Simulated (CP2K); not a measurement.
**TiRh: 6 runs along one coordinate**

System: TiRh (Pm-3m, 2 atoms in the cell).
Method: Kohn-Sham DFT of a periodic cell, r2SCAN, GTH-SCAN with UZH-TZVP basis, no spin polarisation (CP2K 2026.2).

The 6 runs differ only in the geometry, by an even scaling of the cell at fixed fractional positions. The structure derives from a Materials Project entry.

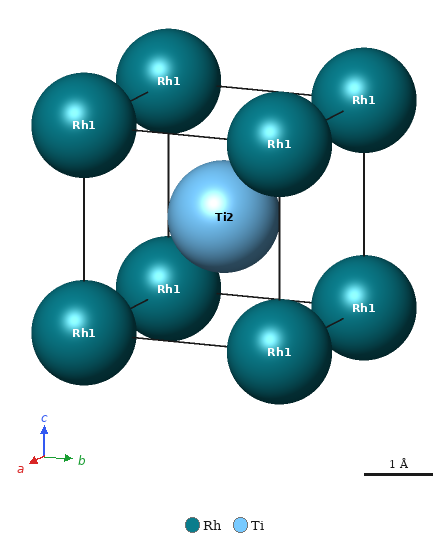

Figure 1. The structure of run 4 (spheres-only view of the cell of the calculation, seen slightly off an axis; atoms are numbered from 1 in the order of the input). An atom can appear more than once, as a periodic image.

**Input of run 4**
```
&GLOBAL
  PROJECT tirh_eos
  RUN_TYPE ENERGY_FORCE
  PRINT_LEVEL LOW
&END GLOBAL
&FORCE_EVAL
  METHOD QS
  STRESS_TENSOR ANALYTICAL
  &DFT
    BASIS_SET_FILE_NAME BASIS_MOLOPT_UZH
    POTENTIAL_FILE_NAME POTENTIAL_UZH
    WFN_RESTART_FILE_NAME previous-RESTART.kp
    &MGRID
      CUTOFF 675
      REL_CUTOFF 60
      NGRIDS 5
    &END MGRID
    &QS
      METHOD GPW
      EPS_DEFAULT 1.0E-9
    &END QS
    &KPOINTS
      SCHEME MONKHORST-PACK 9 9 9
      GAMMA_CENTERED T
      SYMMETRY T
      SYMMETRY_BACKEND SPGLIB
    &END KPOINTS
    &SCF
      SCF_GUESS RESTART
      EPS_SCF 1.0E-6
      MAX_SCF 100
      ADDED_MOS 16
      CHOLESKY OFF
      EPS_EIGVAL 1.0E-7
      &DIAGONALIZATION ON
        ALGORITHM STANDARD
      &END DIAGONALIZATION
      &MIXING ON
        METHOD BROYDEN_MIXING
        ALPHA 0.4
        BETA 1.5
        NBUFFER 8
      &END MIXING
      &SMEAR ON
        METHOD FERMI_DIRAC
        ELECTRONIC_TEMPERATURE [K] 1160.452
      &END SMEAR
    &END SCF
    &XC
      &XC_FUNCTIONAL
        &MGGA_X_R2SCAN
        &END MGGA_X_R2SCAN
        &MGGA_C_R2SCAN
        &END MGGA_C_R2SCAN
      &END XC_FUNCTIONAL
    &END XC
    &PRINT
      &KPOINTS ON
      &END KPOINTS
      &MULLIKEN ON
      &END MULLIKEN
      &MO ON
        ENERGIES T
        OCCUPATION_NUMBERS T
        &EACH
          QS_SCF 0
        &END EACH
        ADD_LAST NUMERIC
      &END MO
    &END PRINT
  &END DFT
  &SUBSYS
    &CELL
      ABC 3.1358330781 3.1358330781 3.1358330781
      ALPHA_BETA_GAMMA 90.0000000000 90.0000000000 90.0000000000
      PERIODIC XYZ
    &END CELL
    &COORD
      Rh  0.0000000000 0.0000000000 0.0000000000
      Ti  1.5679165391 1.5679165391 1.5679165391
    &END COORD
    &KIND Rh
      BASIS_SET TZVP-MOLOPT-SCAN-GTH-q17
      POTENTIAL GTH-SCAN-q17
    &END KIND
    &KIND Ti
      BASIS_SET TZVP-MOLOPT-SCAN-GTH-q12
      POTENTIAL GTH-SCAN-q12
    &END KIND
    &PRINT
      &ATOMIC_COORDINATES ON
      &END ATOMIC_COORDINATES
      &CELL ON
      &END CELL
    &END PRINT
  &END SUBSYS
  &PRINT
    &FORCES ON
    &END FORCES
    &STRESS_TENSOR ON
    &END STRESS_TENSOR
  &END PRINT
&END FORCE_EVAL
```

Command:
```bash
OMP_NUM_THREADS=1 cp2k.psmp -i tirh_eos.inp -o tirh_eos.out
```

Lattice vectors (Å) and fractional positions of run 4:
```
   3.135833    0.000000    0.000000
   0.000000    3.135833    0.000000
   0.000000    0.000000    3.135833
Rh  0.000000  0.000000  0.000000
Ti  0.500000  0.500000  0.500000
```

Run 5 differs from it as follows:
```diff
-      ABC 3.1358330781 3.1358330781 3.1358330781
+      ABC 3.1561962011 3.1561962011 3.1561962011
-      Ti  1.5679165391 1.5679165391 1.5679165391
+      Ti  1.5780981006 1.5780981006 1.5780981006
```

**Results, with one run withheld**

```tsv
run	volume per atom (Å³)	free energy per atom, from the lowest run given (meV)	pressure (GPa)
1	14.209	32.48	13.92
2	14.511	13.25	8.94
3	14.813	0.82	4.31
4	15.418	0.00	−3.60
5	15.720	?	?
6	16.023	26.05	−9.98
```

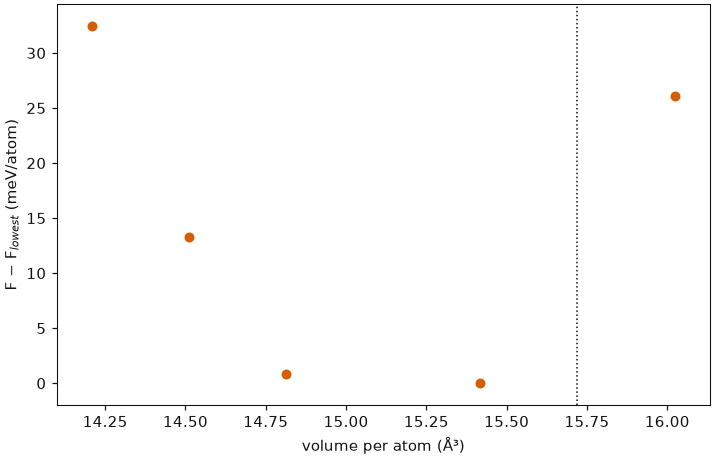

Figure 2. Free energy per atom of the runs given; the dotted line marks run 5.

Fit the runs given and predict run 5.

A cubic polynomial in V^(−2/3) (the Birch–Murnaghan form), fitted to the 5 runs given, misses them by at most 0.33 meV per atom. With x = V^(−2/3) − 0.16462 Å⁻², it reads F = −2.0019 + 1821.1 x + 7.3657e+05 x² − 5.9427e+06 x³ (meV per atom). At run 5 it gives 9.70 meV per atom, and the run itself gives 10.01. The slope of the fit gives a pressure −dF/dV of −6.96 GPa there, and the run prints −6.96 GPa. The fit has its minimum at 15.140 Å³ per atom, where V d²F/dV² gives 190 GPa: the bulk modulus at this level, since symmetry fixes the shape and the positions.

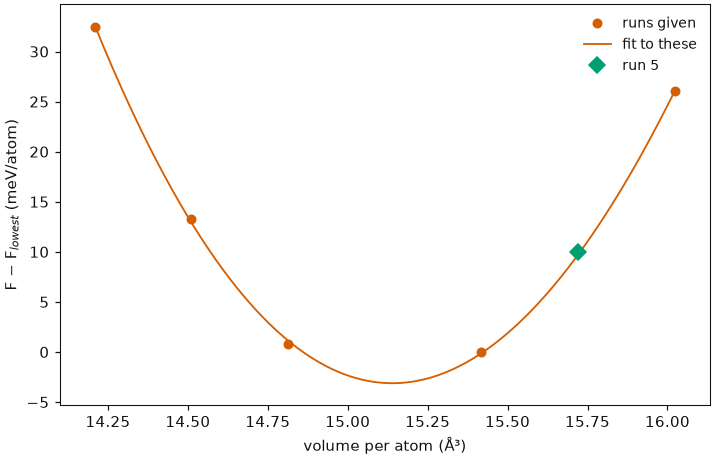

Figure 3. The fit and the withheld run.

**Some lines of the output (run 5)**
```
[...]
 CELL| Volume [angstrom^3]:                                            31.440683
 CELL_REF| Volume [angstrom^3]:                                        31.440683
                        Smear method:                                FERMI_DIRAC
  Step     Update method      Time    Convergence         Total energy    Change
  Fermi energy:                                                 0.52259620506500
  Total energy:                                              -165.55437295689293
  Total energy (extrapolated to T->0):                       -165.55259393833947
 MO| E(Fermi):            0.522596 a.u.         14.220566 eV
```

Run times: 6 timed runs behind this (r2SCAN single point; inputs of 2 atoms) took 2.3 to 2.9 min of wall time each (median 2.8 min), on one thread of AMD EPYC 9R45 (Zen 5). The hosts were shared with other jobs, which can slow a run.
